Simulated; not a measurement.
TaN: single-point calculation

The run: single-point calculation of TaN (I4/mmm, 2 atoms in the cell). Method and program: DFT r2SCAN, scalar-relativistic, plane waves, PAW, no spin polarisation.

The structure derives from an entry of the Crystallography Open Database. It belongs to a series of runs on one base structure; here: strain +0.0150 x Voigt [0, 1, 0, 0, 0, 0], atoms carried along. Figures and captions count atoms from 1; the log counts them from 0 in places.

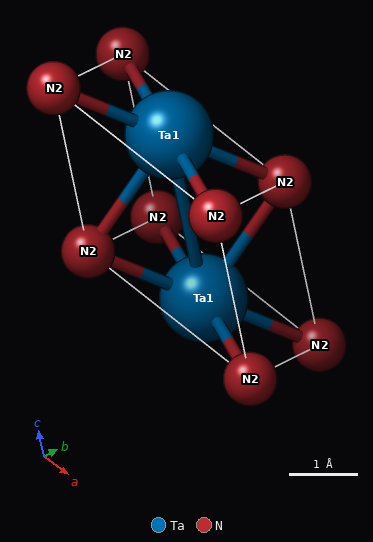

The input geometry (ball-and-stick view of the reduced cell, seen slightly off an axis; atoms are numbered from 1 in the order of the input). An atom can appear more than once, as a periodic image.

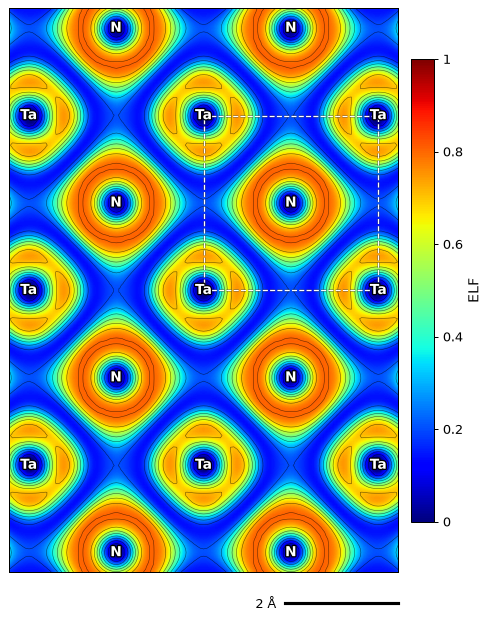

Electron localisation function on the (001) plane of the conventional cell. Ta–N (2.18 Å): the ELF is about 0.15 at the midpoint (a polar contact without a shared pair, in a metal). Ta–Ta (3.08 Å): the ELF is about 0.20 at the midpoint; no localised pair between them. The strong features right at Ta lie inside the PAW spheres (semicore, d or f shells) and say nothing about bonding. The plotted fields are those of the smooth pseudo-waves, so they aren't physical inside the PAW spheres.

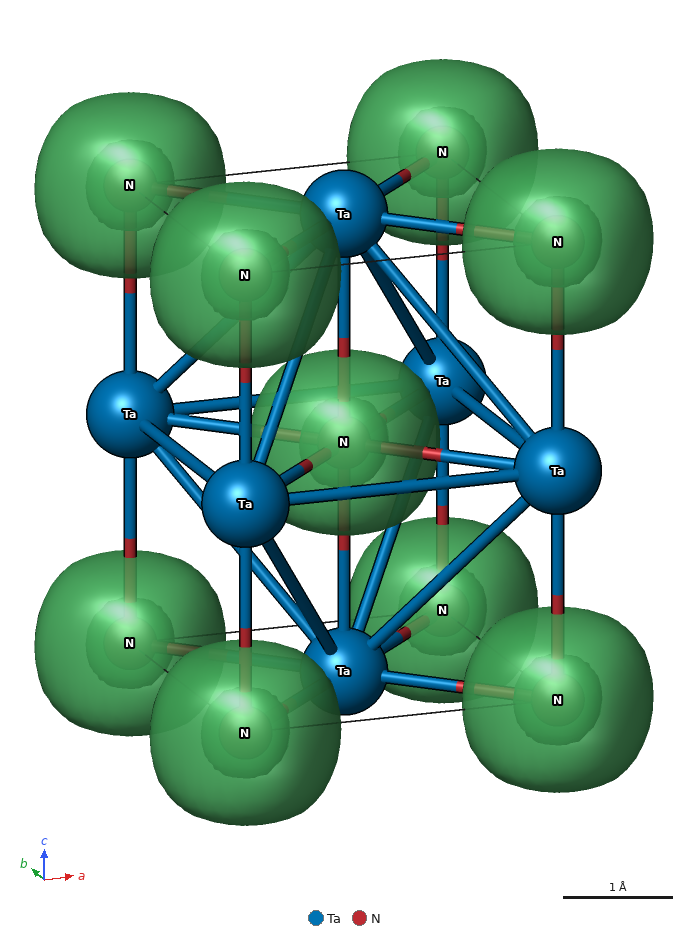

Isosurface of the electron localisation function at 0.65 (green), seen at an oblique angle. Core shells and regions of very low density are left out. Sticks mark near contacts. The outline is the cell set on symmetry axes. Values along some short contacts: Ta–N (2.18 Å): the ELF is about 0.15 at the midpoint; a polar contact without a shared pair, in a metal. Ta–Ta (3.08 Å): the ELF is about 0.20 at the midpoint; no shared electron pair.

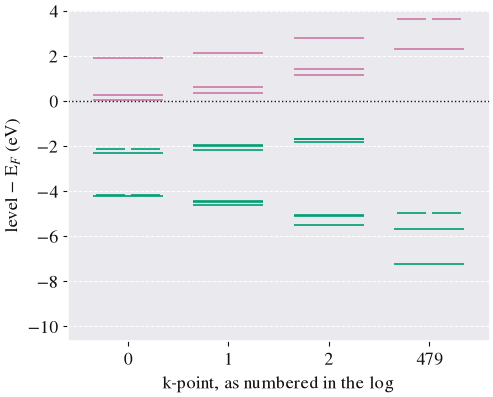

Kohn–Sham levels near the Fermi level (dotted) at the few k-points that the log prints; levels within 0.02 eV of each other stand side by side. The system is metallic on the full mesh.

These pictures come from the run below.

Input file
```yaml
crystal:
  lattice:
    - [0.0, 2.211685, 2.179]
    - [2.179, 0.0, 2.179]
    - [2.179, 2.211685, 0.0]
  atoms:
    - { symbol: Ta, position: [0.5, 0.5, 0.5] }
    - { symbol: "N", position: [0.0, 0.0, 0.0] }
basis:
  ecutwfc: 500
kpoints:
  mp_grid: { grid: [18, 18, 18] }
hamiltonian:
  xc: r2scan
scf:
  occupations: { method: gaussian, width: 0.15 }
output:
  forces: true
  stress: true
  eigenvalues: true
  write_density: true
  write_potential: true
  elf: true
  volumetric_format: npy
```

Command:
```bash
dft run input.yaml --threads 1 --pin off --max-ram 2560MiB --backend cpu --events-out ev --progress --plain --runs-dir out
```

What the program printed
```
Engine: dft, x86_64-unknown-linux-gnu
Pseudopotentials: kind: paw
Pseudopotential: Ta, paw, valence charge 13, recommended cutoff 500 eV (meta_gga), Ta.paw
Pseudopotential: N, paw, valence charge 5, recommended cutoff 500 eV (meta_gga), N.paw
Functional definition: r2SCAN
  parameter k0 = 0.174
  parameter k1 = 0.065
  parameter a1 = 4.9479
  exchange = r2scan_x(k0 = k0, k1 = k1, a1 = a1)
  correlation = r2scan_c
Crystal: 2 atoms, lattice volume = 21.002 Å³
Basis set: ecut = 500 eV, 533 PW (Γ), exchange–correlation on 96×96×96 points (64 copies of the dense FFT grid, shifted against one another)
Bands: 13, of which v1, the nominal top of the filled ones, is band 9 counted from 1 (8 counted from 0)
Symmetry: 16 space group operations
Space group: I4/mmm (ITA 139), of the structure as read, at distance tolerance 2.8e-5 Å
k-points: 480 of 5832
Non-local potential: Ta, projectors of the file, l = 0: 3, l = 1: 2, l = 2: 2, l = 3: 1
Non-local potential: N, projectors of the file, l = 0: 2, l = 1: 2, l = 2: 1
PAW form: soft (Blöchl's): semilocal exchange-correlation on the pseudo side does not see the compensation charge
PAW frozen core: Ta, regenerated for the run's functional (the file was generated under x = pbe(κ = 0.804, μ = 0.2195149727645171), c = pbe(β = 0.06672455060314922))
PAW frozen core: N, regenerated for the run's functional (the file was generated under x = pbe(κ = 0.804, μ = 0.2195149727645171), c = pbe(β = 0.06672455060314922))
PAW one-centre angular grid: Ta, 590 points (default); XC on 160 Gauss nodes
PAW one-centre angular grid: N, 302 points (default); XC on 160 Gauss nodes
Initial density: superposition of atomic densities (neutral atoms: chi_scale 0, normalization atom), corrected by the library's trained network
Initial wavefunctions: pseudopotential atomic-orbital guess
Functional: x = r2scan, c = r2scan; τ floored in thin density (d = 2e-4 eV/Å³)
SCF iter   1: F=—  HF=-10330.976787 eV  |F-HF|=—  |Δ(HF+E_count)|=         —  Δρ=7.38e-3  dr2=3.68e-3  dr2_τ=1.38e-1  ethr=1.77e-3  ⟨swp⟩=5.6  Hψ=78076  notcnv=0  defer=85
automatic band count: the SCF goes on with 17 bands, as 13 were too few: the levels above may hold too much charge
preconditioner: auto → none  [metal: Δε(μ)=0.007 eV  Ē_g=16.590 eV  σ=0.150 eV  W_gap=0.03  n_scr=8 (ndim 8)  ℏωp=25.6 eV  f_vac=0.000  D(μ)=0.81/eV (n_scr^D=8)  sad-step TF]
SCF iter   2: F=—  HF=-10331.050266 eV  |F-HF|=—  |Δ(HF+E_count)|=   7.35e-2  Δρ=6.27e-3  dr2=5.31e-3  dr2_τ=3.12e-4  ethr=2.04e-5  ⟨swp⟩=2.0  Hψ=17989  notcnv=0  defer=1168
SCF iter   3: F=—  HF=-10331.050603 eV  |F-HF|=—  |Δ(HF+E_count)|=   3.38e-4  Δρ=3.76e-3  dr2=9.65e-4  dr2_τ=2.35e-4  ethr=2.04e-5  ⟨swp⟩=2.0  Hψ=9040  notcnv=0  defer=1168
SCF iter   4: F=—  HF=-10331.051325 eV  |F-HF|=—  |Δ(HF+E_count)|=   7.21e-4  Δρ=2.27e-3  dr2=1.16e-3  dr2_τ=8.13e-5  ethr=5.36e-6  ⟨swp⟩=3.0  Hψ=11516  notcnv=0  defer=1168
SCF iter   5: F=—  HF=-10331.051062 eV  |F-HF|=—  |Δ(HF+E_count)|=   2.62e-4  Δρ=1.07e-4  dr2=1.12e-6  dr2_τ=1.85e-7  ethr=5.36e-6  ⟨swp⟩=2.0  Hψ=8783  notcnv=0  defer=1168
SCF iter   6: F=—  HF=-10331.051064 eV  |F-HF|=—  |Δ(HF+E_count)|=   2.10e-6  Δρ=6.97e-5  dr2=1.18e-6  dr2_τ=7.32e-8  ethr=6.24e-9  ⟨swp⟩=2.6  Hψ=11692  notcnv=0  defer=1168
SCF iter   7: F=—  HF=-10331.051064 eV  |F-HF|=—  |Δ(HF+E_count)|=   2.46e-8  Δρ=2.55e-5  dr2=1.54e-7  dr2_τ=9.03e-9  ethr=6.24e-9  ⟨swp⟩=2.3  Hψ=9128  notcnv=0  defer=1168
SCF iter   8: F=-10331.051064 eV  HF=-10331.051064 eV  |F-HF|=1.29e-8  |Δ(HF+E_count)|=   5.05e-9  Δρ=1.10e-5  dr2=2.68e-8  dr2_τ=1.56e-9  ethr=5.56e-10  ⟨swp⟩=12.1  Hψ=45081  notcnv=0
SCF 1 converged in 8 iterations: F = -10331.051064 eV  dr2 = 2.68e-8
  greatest PAW one-centre occupation: 0.998 electrons in one spin orbital (limit 2), on the Ta atom at site 0 (counted from 0), in its partial waves of l = 0
SCF converged after 8 iterations
Free energy (F): -10331.051064 eV
Harris-Foulkes:  -10331.051064 eV  (|F-HF|=1.29e-8)
Internal energy: -10331.042028 eV  (E = F + TS)
E sigma→0 (E₀):  -10331.046546 eV
Entropy (-TS):   -0.009037 eV (-4.518 meV/atom)
Fermi energy:    22.078406 eV
--- Per-component energies (eV) ---
  E_band       = -55.230052
  E_kinetic    = 504.054509
  E_local      = -576.153551  (includes V_loc(G=0)·N_el)
  E_nonlocal   = 59.896634
  E_hartree    = 195.499588
  E_xc         = -266.108517
  E_vxc        = -309.145046  (∫ρ·V_xc dr)
  E_paw        = -8552.450652  (= ΣΔE_a)
  E_vpaw       = -140.857162  (= ΣTr[D̂ρ^β])
  E_aug_tail   = 0.000076  (compensation charges beyond the density's cutoff)
  E_vtau       = 15.976769  (kinetic-family band-sum trace: ∫τ·v_τ [+ j·A + Jᵃ·Aᵃ] dr)
  E_ewald      = -1694.994270
  E_core_change = -0.785845  (= ΣΔE_core)
  E_smearing   = -0.009037  (= −TS)
  E_closure    = -0.000000  (closes the sum)
  Σ components = -10331.051064   (vs F -10331.051064, Δ=0.00e0)
--- Forces (eV/Å), atoms counted from 1 ---
  atom   1  Ta     0.00000000    -0.00000000    -0.00000000
  atom   2  N     -0.00000000     0.00000000    -0.00000000
  max |Σ_I F_I| component: 1.66e-29 eV/Å
--- Stress (GPa, compression-positive) ---
        7.429549      -0.000000      -0.000000
        0.000000      -1.981797       0.000000
       -0.000000       0.000000       7.429549
  P = ⅓ Tr σ = 4.2924 GPa (42.924 kbar)
--- Band table (eV; the first three rows and the last of 480) ---
  k-point 0: bands = ["-49.4023", "-14.9942", "-14.9839", "-14.9839", "1.9707", "17.8342", "17.8960", "17.8960", "19.7506", "19.9356", "19.9356", "22.0929", "22.3469", "23.9776", "31.7535", "46.7551", "46.7551"]
  k-point 1: bands = ["-49.4004", "-15.0183", "-14.9930", "-14.9862", "2.0476", "17.4563", "17.5860", "17.6254", "19.9098", "20.0590", "20.0983", "22.4050", "22.6660", "24.2153", "31.9927", "45.6999", "46.2638"]
  k-point 2: bands = ["-49.3948", "-15.1037", "-15.0020", "-14.9927", "2.2714", "16.5614", "16.9707", "17.0157", "20.2487", "20.3628", "20.3993", "23.2015", "23.4800", "24.8461", "32.6666", "43.7853", "44.9976"]
  k-point 479: bands = ["-49.3202", "-15.7620", "-15.2721", "-15.2721", "3.1678", "14.8407", "16.3906", "17.0808", "17.0808", "24.3549", "25.6883", "25.6883", "26.8757", "29.6320", "31.6790", "39.2135", "39.2135"]
```

Results in brief

- outcome: converged
- space group (tolerance 0.01 Å): I4/mmm (139)
- electrons treated: 18
- free energy: −10331.0511 eV
- Fermi energy: 22.078 eV
- gap on the k-point mesh: none (metallic)
- pressure: 4.29 GPa
- largest force (length of the vector): under 0.001 eV/Å
- hardware: 1 thread of Intel Xeon @ 2.50GHz (Skylake/Cascade Lake), 189 GiB of memory available, shared host
- wall time: 52 s
- peak memory: 0.53 GiB

Notes

Spin–orbit coupling is left out, which matters for Ta.
